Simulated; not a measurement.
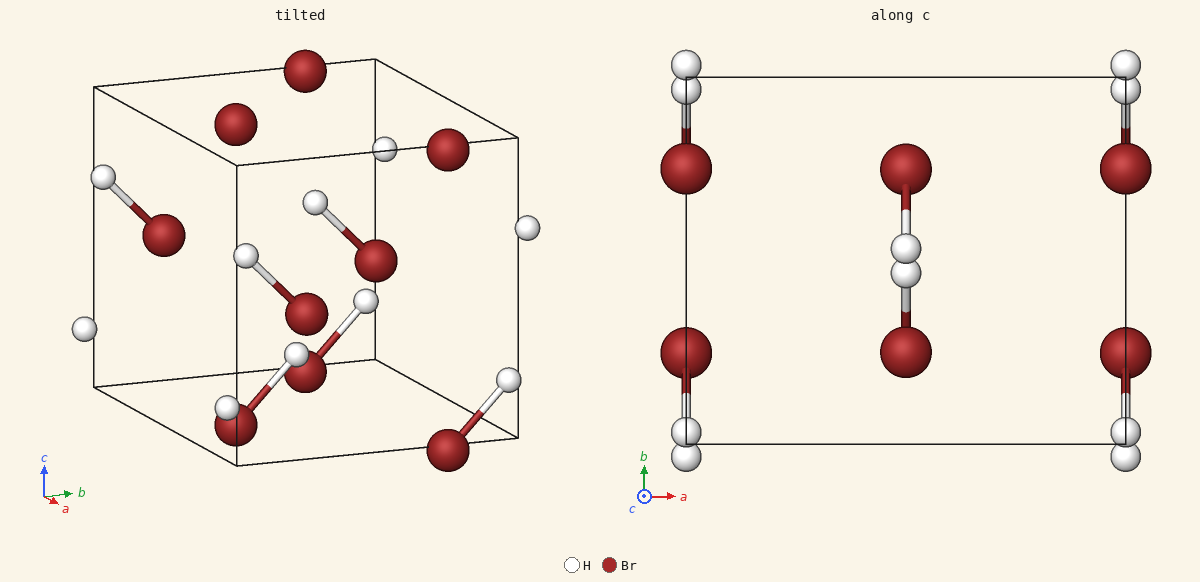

We look at a ball-and-stick model of the crystal slightly off an axis and along the c axis. Atoms at the boundary of the conventional unit cell (the box) are drawn once for each face, edge or corner they touch.

HBr, space group Cmc2_1 (No. 36), a = 5.97 Å, b = 4.98 Å, c = 5.04 Å, α = 90.00°, β = 90.00°, γ = 90.00°.

The numbers come from DFT LDA, scalar-relativistic, plane waves, PAW, using a plane-wave cutoff of 420 eV, k-points about 0.31 Å⁻¹ apart, Gaussian smearing of 0.05 eV, no spin polarisation.

**Is the electronic structure metallic or gapped?**

An insulator at this level, with a gap of 4.32 eV on the k-mesh (the true edges may lie between mesh points, so the gap can be somewhat smaller).

**Which way would the volume go on relaxing?**

The computed pressure is 0.0 GPa, close to zero.

The structure comes from a structure as deposited in the Crystallography Open Database. Earlier steps of the study may have refined or changed the cell and positions. It was the input of a calculation with the program.

The LDA single point behind this (4 atoms in its input) needed 2.5 s (wall time) on 4 threads of Arm Neoverse N1. The command was `dft run input.yaml --threads 4 --pin off --max-ram 5120MiB --backend cpu --events-out ev --progress --plain --runs-dir out`. The host was shared, and the program was a development build.
